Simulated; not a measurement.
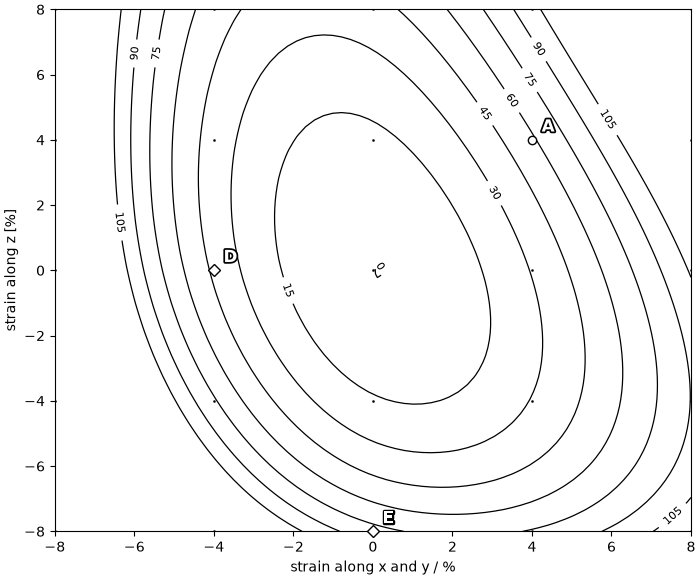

SrO (Fm-3m, No. 225; 2 atoms in the cell). The cell is strained homogeneously, by one strain along x and y and another along z, with fractional coordinates fixed (x, y and z along the cube axes). Coordinates scanned: (1) strain along x and y; (2) strain along z. Grid: 5 × 5 points. Energies are in meV/atom, from the lowest grid point. The calculation used DFT PBE, scalar-relativistic, plane waves, PAW. Settings: cutoff 420 eV, k-mesh 8×8×8, gaussian smearing 0.05 eV, no spin polarisation.

The picture shows contour lines labelled in meV/atom (none above 105), dots at the grid points, lettered points. Between grid points the surface is interpolated.

### Is D the lowest point of the computed grid?

No. D lies 43 meV/atom above the lowest grid point, which is at strain along x and y = 0 %, strain along z = 0 %.

### Rank the lettered points by energy, lowest first.

D (43 meV/atom), A (58 meV/atom), E (81 meV/atom).
